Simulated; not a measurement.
# Calculations on WS2

Part 1: Relaxation

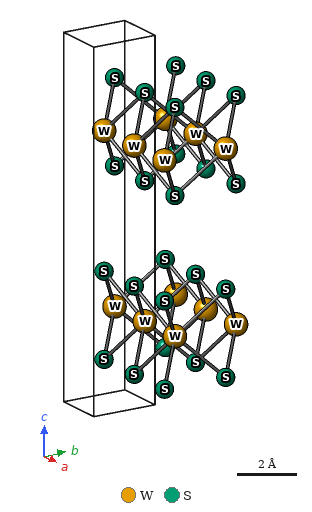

Starting structure of solid WS2 (set up in P6_3/mmc). Style: ball-and-stick. Shown: the cell of the calculation, repeated 3 × 2 × 1 with one cell outlined, slightly off an axis.

Case: strain along c alone, the other axes held, atoms relaxed: -2.0 %.

Theory: DFT r2SCAN, scalar-relativistic, plane waves, PAW.

Input
```yaml
crystal:
  lattice:
    - [3.1816189179, 0.0, 0.0]
    - [-1.5908094589, 2.755362808, 0.0]
    - [0.0, 0.0, 12.806033012]
  atoms:
    - { symbol: W, position: [0.3333333333, 0.6666666667, 0.25] }
    - { symbol: W, position: [0.6666666667, 0.3333333333, 0.75] }
    - { symbol: S, position: [0.3333333333, 0.6666666667, 0.630657474] }
    - { symbol: S, position: [0.6666666667, 0.3333333333, 0.130657474] }
    - { symbol: S, position: [0.3333333333, 0.6666666667, 0.869342526] }
    - { symbol: S, position: [0.6666666667, 0.3333333333, 0.369342526] }
basis:
  ecutwfc: 500
kpoints:
  mp_grid: { grid: [12, 12, 2] }
hamiltonian:
  xc: r2scan
scf:
  occupations: { method: gaussian, width: 0.02 }
output:
  forces: true
  stress: true
  eigenvalues: true
relax:
  adjacent_minimum: "off"
  f_tol: 0.008
  max_steps: 40
```

Run as
```bash
dft run input.yaml --threads 1 --pin off --max-ram 2560MiB --backend cpu --events-out ev --progress --plain --runs-dir out
```

> Predict the outcome.

After 2 accepted moves (3 points after the start) the energy has fallen by 39.5 meV per cell of the calculation. The largest force component goes from 0.66 to 0.0055 eV/Å. 1 step only repeated the SCF at the same geometry. The largest moves, 0.030 Å, are those of S3, S4, S5 and S6. S4 goes along −c. W stays in place. The cell stays as it was. Some distances before and after: W1–S4 2.390 → 2.409 Å. The space group stays P6_3/mmc (No. 194). The run took 77 s on 1 thread of Intel(R) Xeon(R) Platinum 8175M CPU @ 2.50GHz (Skylake/Cascade Lake), with other jobs on the host, peak memory 0.71 GiB.

Part 2: Relaxation

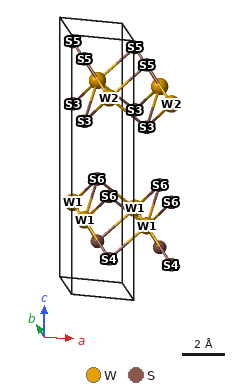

A crystal of WS2 (set up in P6_3/mmc), before the relaxation. The picture is a ball-and-stick view of the cell of the calculation, repeated 2 × 2 × 1 with one cell outlined, seen slightly off an axis.

Method: DFT r2SCAN, scalar-relativistic, plane waves, PAW.

The input:
```yaml
crystal:
  lattice:
    - [3.1842228922, 0.0, 0.0]
    - [-1.5921114461, 2.757617916, 0.0]
    - [0.0, 0.0, 12.97828236]
  atoms:
    - { symbol: W, position: [0.33333333, 0.66666667, 0.25] }
    - { symbol: W, position: [0.66666667, 0.33333333, 0.75] }
    - { symbol: S, position: [0.33333333, 0.66666667, 0.62980494] }
    - { symbol: S, position: [0.66666667, 0.33333333, 0.12980494] }
    - { symbol: S, position: [0.33333333, 0.66666667, 0.87019506] }
    - { symbol: S, position: [0.66666667, 0.33333333, 0.37019506] }
basis:
  ecutwfc: 500
kpoints:
  mp_grid: { grid: [12, 12, 2] }
hamiltonian:
  xc: r2scan
scf:
  occupations: { method: gaussian, width: 0.02 }
output:
  forces: true
  stress: true
  eigenvalues: true
relax:
  adjacent_minimum: "off"
  f_tol: 0.005
  max_steps: 80
  cell: { stress_tol: 0.05 }
```

Run as
```bash
dft run input.yaml --threads 1 --pin off --max-ram 2560MiB --backend cpu --events-out ev --progress --plain --runs-dir out
```

Q: What does the optimiser find from here?

A: The largest moves relative to the cell, 0.011 Å, are those of S3, S4, S5 and S6. S4 goes along +c. W stays in place. Cell: a = b 3.184 → 3.182 Å (−0.1 %), c 12.978 → 13.067 Å (+0.7 %). Volume +0.5 %. The space group stays P6_3/mmc (No. 194). After 3 accepted moves (5 points after the start) the energy has fallen by 0.6 meV per cell of the calculation. Largest force component: 0.033 eV/Å at the start, 0.00037 eV/Å at the end. The pressure goes from −0.26 to 0.00 GPa. The line search rejected the trial step at point 3 of the run, counted from 0. The SCF was repeated once at an unchanged geometry on a basis and grid sized afresh for the cell, which shifted the energy by 0.1 meV per cell of the calculation at most.

Part 3: A change

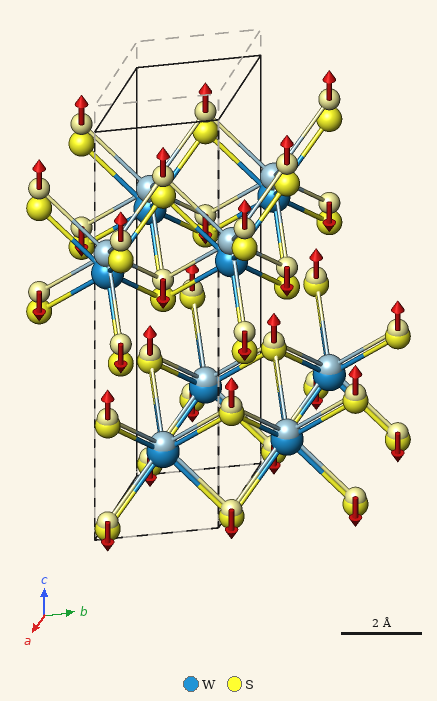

A crystal of WS2 (set up in P6_3/mmc), drawn pale, and a changed version of it, drawn solid. The red arrows show how the atoms are displaced (without the part that the change of the cell carries along), magnified 10 times. Style: ball-and-stick. Shown: the cell of the calculation, repeated 2 × 2 × 1 with one cell outlined, from a free direction.

All numbers below come from DFT r2SCAN, scalar-relativistic, plane waves, PAW. Set-up: plane-wave cutoff 500 eV; k-point mesh 12 × 12 × 2; occupations gaussian; smearing width 0.02 eV; no spin polarisation.

What was done to the structure, and with what result?

Strain along c alone, −6.0 %, is applied. The other axes are held and the atoms relaxed. The volume changes by −6.0 %, with a = b unchanged at 3.182 Å, c 13.067 → 12.283 Å (−6.0 %). The largest moves relative to the cell, 0.088 Å, are those of S atoms. W stays in place. The space group stays P6_3/mmc (No. 194). The energy rises by 7.0 meV per atom. The pressure goes from 0.0 to 1.2 GPa. The principal stresses (compression positive) are 2.5 GPa along c and 0.5 GPa across it.
